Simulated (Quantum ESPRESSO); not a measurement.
## Ti: 7 runs along one coordinate

System: Ti (Im-3m, 1 atom in the cell).
Method: Kohn-Sham DFT of a periodic cell, r2SCAN, SG15 PBE 1.2, no spin polarisation (Quantum ESPRESSO 7.5).

The 7 runs differ only in the geometry, by an even scaling of the cell at fixed fractional positions. The structure derives from an entry of the Crystallography Open Database.

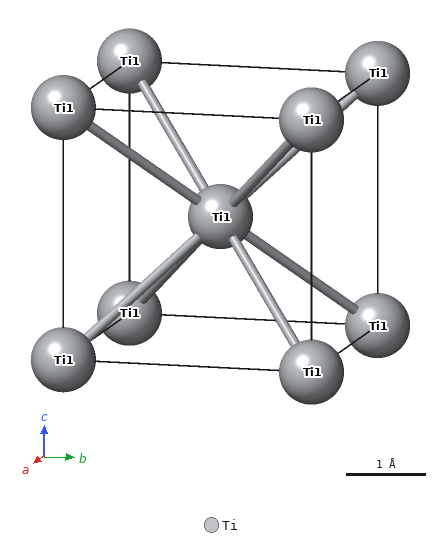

Figure 1. The structure of run 4 (ball-and-stick view of the cell 2 times as large as that of the calculation, set on its symmetry axes, seen slightly off an axis; atoms are numbered from 1 in the order of the input). An atom can appear more than once, as a periodic image.

## Input of run 4
```
&CONTROL
  calculation = 'scf'
  prefix = 'pwscf'
  outdir = './tmp'
  pseudo_dir = './pseudo'
  tstress = .true.
  disk_io = 'nowf'
/
&SYSTEM
  ibrav = 0
  nat = 1
  ntyp = 1
  ecutwfc = 70
  nbnd = 12
  input_dft = 'r2scan'
  occupations = 'smearing'
  smearing = 'fd'
  degauss = 0.00367493
  nosym = .true.
  nr1 = 32
  nr2 = 32
  nr3 = 32
/
&ELECTRONS
  conv_thr = 1d-08
  electron_maxstep = 120
  mixing_beta = 0.5
/
ATOMIC_SPECIES
Ti    47.8670 Ti_ONCV_PBE-1.2.upf
CELL_PARAMETERS angstrom
  -1.6410000000    1.6410000000    1.6410000000
   1.6410000000   -1.6410000000    1.6410000000
   1.6410000000    1.6410000000   -1.6410000000
ATOMIC_POSITIONS crystal
Ti     0.0000000000    0.0000000000    0.0000000000
K_POINTS automatic
8 8 8 0 0 0
```

Command:
```bash
OMP_NUM_THREADS=1 mpirun -n 2 pw.x -nk 2 -in pw.in > pw.out
```

Run 2 differs from it as follows:
```diff
-  -1.6410000000    1.6410000000    1.6410000000
-   1.6410000000   -1.6410000000    1.6410000000
-   1.6410000000    1.6410000000   -1.6410000000
+  -1.6188216056    1.6188216056    1.6188216056
+   1.6188216056   -1.6188216056    1.6188216056
+   1.6188216056    1.6188216056   -1.6188216056
```

## Results, with one run withheld

| run | volume per atom (Å³) | free energy per atom, from the lowest run given (meV) | pressure (GPa) |
| --- | --- | --- | --- |
| 1 | 16.616 | 7.09 | 4.08 |
| 2 | 16.969 | ? | ? |
| 3 | 17.323 | 0.00 | −0.74 |
| 4 | 17.676 | 3.95 | −2.84 |
| 5 | 18.030 | 12.34 | −4.78 |
| 6 | 18.383 | 24.84 | −6.57 |
| 7 | 18.737 | 41.10 | −8.20 |

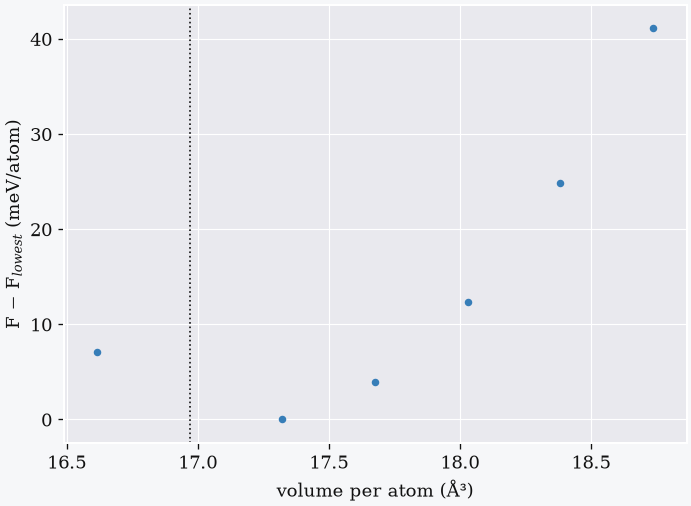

Figure 2. Free energy per atom of the runs given; the dotted line marks run 2.

Estimate the energy of run 2 from the others.

A cubic polynomial in V^(−2/3) (the Birch–Murnaghan form), fitted to the 6 runs given, misses them by at most 0.01 meV per atom. With x = V^(−2/3) − 0.14684 Å⁻², it reads F = 5.7949 − 3814.3 x + 6.0627e+05 x² − 1.6647e+06 x³ (meV per atom). At run 2 it gives 0.91 meV per atom, and the run itself gives 0.90. The slope of the fit gives a pressure −dF/dV of 1.58 GPa there, and the run prints 1.55 GPa. The fit has its minimum at 17.209 Å³ per atom, where V d²F/dV² gives 110 GPa: the bulk modulus at this level, since symmetry fixes the shape and the positions.

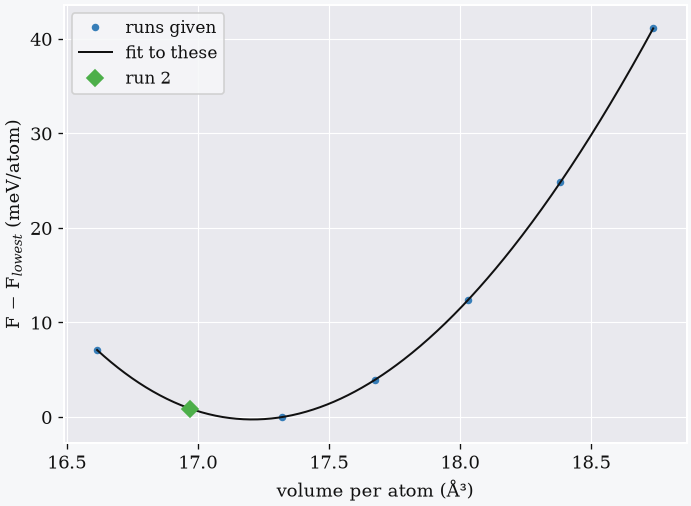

Figure 3. The fit and the withheld run.

## Some lines of the output (run 2)
```
[...]
     unit-cell volume          =     114.5127 (a.u.)^3
     number of k points=   260  Fermi-Dirac smearing, width (Ry)=  0.0037
     total energy              =    -115.34458206 Ry
     total energy              =    -115.38487369 Ry
     total energy              =    -115.38866874 Ry
     total energy              =    -115.38895226 Ry
     total energy              =    -115.38897285 Ry
     total energy              =    -115.38897377 Ry
     total energy              =    -115.38897382 Ry
     the Fermi energy is    13.7244 ev
!    total energy              =    -115.38897383 Ry
     The total energy is F=E-TS. E is the sum of the following terms:
     Computing stress (Cartesian axis) and pressure
          total   stress  (Ry/bohr**3)                   (kbar)     P=       15.50
```

Notes: Further notes kept with the run: potentials made for another functional. Points of doubt noted for this run: coarse mesh; potentials made for another functional.

Timing: 7 timed runs behind this (r2SCAN single point) took 49 to 51 s of wall time each (median 50 s), on 2 MPI ranks of Arm Neoverse V2. The hosts were shared, so the times are rough.
